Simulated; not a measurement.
**Run report: Cu, geometry relaxation (part 3 of 3)**

The same run, continued: Cu (slab, 16 atoms in the cell); DFT PBE+D3(BJ), scalar-relativistic, plane waves, PAW, no spin polarisation; cutoff 420 eV, 6×6×1 k-mesh, Gaussian smearing of 0.1 eV. The structure derives from an entry of the Crystallography Open Database. The input holds or restrains some coordinates. It belongs to a series of runs on one base structure; here: clean slab, lower half held.

Geometry of the input (Å; fractional positions):
```
5.0394  0.0000  0.0000
-2.5197  4.3642  0.0000
0.0000  0.0000  23.1719
Cu 0.3333  0.1667  0.3668
Cu 0.3333  0.6667  0.3668
Cu 0.8333  0.1667  0.3668
Cu 0.8333  0.6667  0.3668
Cu 0.6667  0.3333  0.4556
Cu 0.6667  0.8333  0.4556
Cu 0.1667  0.3333  0.4556
Cu 0.1667  0.8333  0.4556
Cu -0.0000  0.5000  0.5444
Cu 0.0000  0.0000  0.5444
Cu 0.5000  0.5000  0.5444
Cu 0.5000  0.0000  0.5444
Cu 0.3333  0.6667  0.6332
Cu 0.3333  0.1667  0.6332
Cu 0.8333  0.6667  0.6332
Cu 0.8333  0.1667  0.6332
```

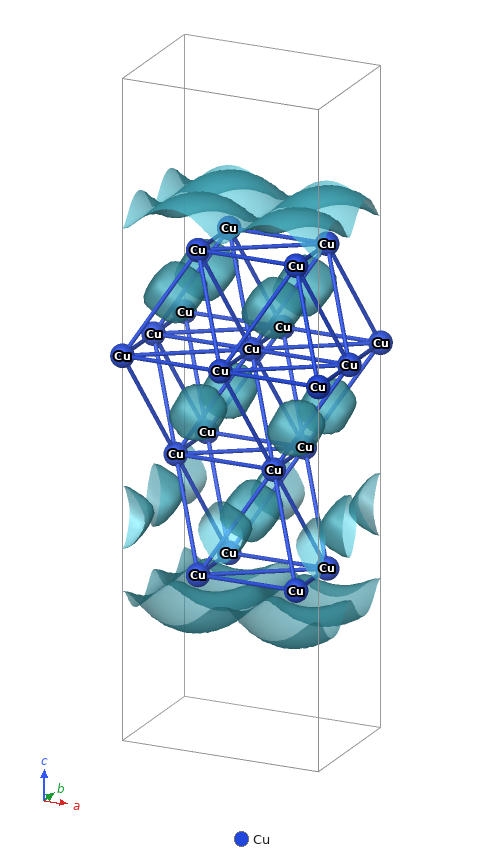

Figure 1. Isosurface of the valence electron density at 0.2 e/Å³ (cyan), seen slightly off an axis. Sticks mark near contacts. At this value the density is joined into sheets; it holds about 100 % of the electrons treated as valence (semicore included). On the grid the lowest density along these lines, outside the cores, is 0.29 e/Å³ (Cu–Cu, 2.51 Å).

### Summary

| quantity | value |
| --- | --- |
| outcome | converged under the restraints of the input |
| electrons treated | 304 |
| free energy | −106006.1648 eV |
| work function, top face | 4.84 eV |
| work function, bottom face | 4.83 eV |
| Fermi energy | 3.203 eV |
| gap on the k-point mesh | none (metallic) |
| final volume | 509.62 Å³ |
| work function (upper face) | 4.84 eV |
| largest force (length of the vector) at the end, held atoms and coordinates included | 0.024 eV/Å |
| hardware | 4 threads of Intel Xeon (Sapphire Rapids), 192 GiB of memory available, shared host |
| wall time | 45 s (CPU time 2.9 min) |
| peak memory | 2.1 GiB |

Warnings of the run: the exchange-correlation potential is rough where the density is thin.
